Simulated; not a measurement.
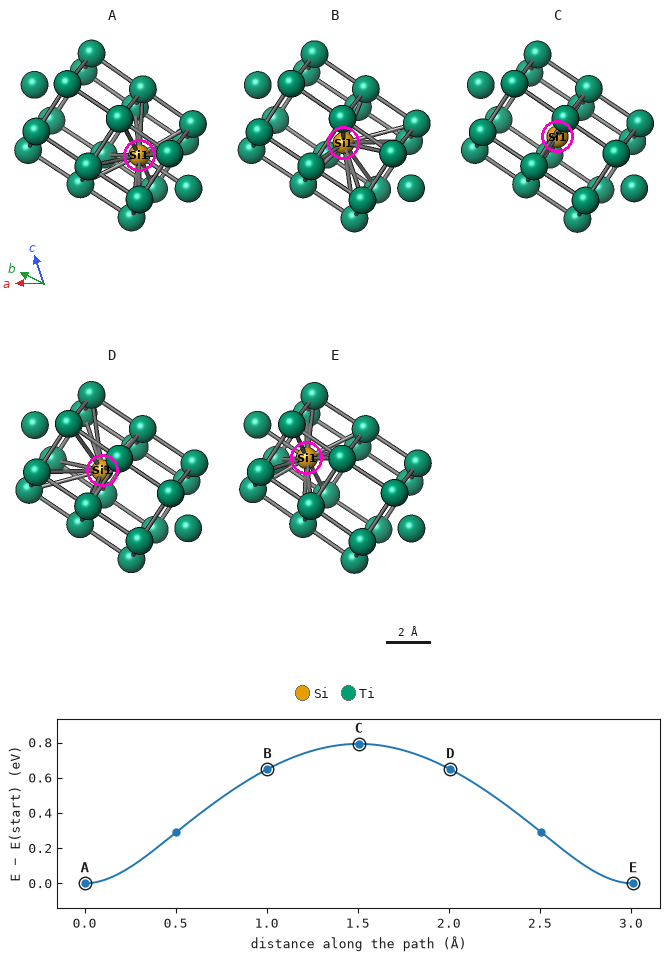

A nudged-elastic-band calculation for a defect cell of composition Ti16Si (17 atoms in the cell). Images are numbered from 0 (start) to 6 (end). Frames A to E are images 0, 2, 3, 4, 6. A ball-and-stick model of the atoms within 4.5 Å of the middle of the path, seen from a free direction. The moving atom is ringed, with any periodic copies. Bonds to atoms that aren't drawn are left out.

All numbers below come from DFT PBE, scalar-relativistic, plane waves, PAW.

The input:
```yaml
crystal:
  lattice:
    - [2.2897681504, -3.9659947741, 5.6643452958]
    - [2.2897681504, 3.9659947741, 5.6643452958]
    - [-4.5795363009, 0.0, 5.6643452958]
  atoms:
    - { symbol: Si, position: [0.3265546731, 0.3265546731, 0.3265546731] }
    - { symbol: Ti, position: [0.6671223011, 0.6671223011, 0.6671223011] }
    - { symbol: Ti, position: [0.8325953062, 0.8325953062, 0.8325953062] }
    - { symbol: Ti, position: [1.0009388254, 0.0009388254, 0.0009388254] }
    - { symbol: Ti, position: [0.1659751977, 0.1659751977, 0.1659751977] }
    - { symbol: Ti, position: [0.7493766078, 0.4167583789, 0.0820026149] }
    - { symbol: Ti, position: [0.925756629, 0.5816111616, 0.247901456] }
    - { symbol: Ti, position: [0.0820026149, 0.7493766078, 0.4167583789] }
    - { symbol: Ti, position: [0.247901456, 0.925756629, 0.5816111616] }
    - { symbol: Ti, position: [0.4167583789, 0.0820026149, 0.7493766078] }
    - { symbol: Ti, position: [0.5816111616, 0.247901456, 0.925756629] }
    - { symbol: Ti, position: [0.0820026149, 0.4167583789, 0.7493766078] }
    - { symbol: Ti, position: [0.247901456, 0.5816111616, 0.925756629] }
    - { symbol: Ti, position: [0.4167583789, 0.7493766078, 0.0820026149] }
    - { symbol: Ti, position: [0.5816111616, 0.925756629, 0.247901456] }
    - { symbol: Ti, position: [0.7493766078, 0.0820026149, 0.4167583789] }
    - { symbol: Ti, position: [0.925756629, 0.247901456, 0.5816111616] }
basis:
  ecutwfc: 420
  xc_grid: 2
kpoints:
  mp_grid: { grid: [4, 4, 4], shift: [0.5, 0.5, 0.5] }
hamiltonian:
  xc: pbe
scf:
  occupations: { method: gaussian, width: 0.1 }
output:
  forces: true
neb:
  images: 5
  f_tol: 0.05
  max_iterations: 70
  order_check: false
  final_atoms:
    - { symbol: Si, position: [0.506778661, 0.506778661, 0.506778661] }
    - { symbol: Ti, position: [0.6673581236, 0.6673581236, 0.6673581236] }
    - { symbol: Ti, position: [0.8323945188, 0.8323945188, 0.8323945188] }
    - { symbol: Ti, position: [1.0007380308, 0.0007380308, 0.0007380308] }
    - { symbol: Ti, position: [0.1662110446, 0.1662110446, 0.1662110446] }
    - { symbol: Ti, position: [0.7513307183, 0.4165749466, 0.0839567337] }
    - { symbol: Ti, position: [0.9075766994, 0.5854318756, 0.2517221703] }
    - { symbol: Ti, position: [0.0839567337, 0.7513307183, 0.4165749466] }
    - { symbol: Ti, position: [0.2517221703, 0.9075766994, 0.5854318756] }
    - { symbol: Ti, position: [0.4165749466, 0.0839567337, 0.7513307183] }
    - { symbol: Ti, position: [0.5854318756, 0.2517221703, 0.9075766994] }
    - { symbol: Ti, position: [0.0839567337, 0.4165749466, 0.7513307183] }
    - { symbol: Ti, position: [0.2517221703, 0.5854318756, 0.9075766994] }
    - { symbol: Ti, position: [0.4165749466, 0.7513307183, 0.0839567337] }
    - { symbol: Ti, position: [0.5854318756, 0.9075766994, 0.2517221703] }
    - { symbol: Ti, position: [0.7513307183, 0.0839567337, 0.4165749466] }
    - { symbol: Ti, position: [0.9075766994, 0.2517221703, 0.5854318756] }
```

Command:
```bash
dft run input.yaml --threads 4 --pin off --max-ram 10240MiB --backend cpu --events-out ev --progress --plain --runs-dir out
```

What happens along the path, and what is the barrier?

Answer. The two ends have the same energy, and the highest point, image 3, lies 0.79 eV above the start. The Si atom travels furthest, 3.06 Å from end to end, along [1 1 1], on a straight line. At the highest image its nearest neighbour (Ti) is 2.66 Å away, against 2.73 Å at the start. The band converged in 3 iterations, with a climbing image at the top.

Limits of the set-up: the periodic images lie only 7.3 Å apart, so the values are limited by the cell's size.

Cost: 3.9 min on 4 threads of AMD EPYC 9R45 96-Core Processor (Zen 5) (shared host), peak memory 4.7 GiB.
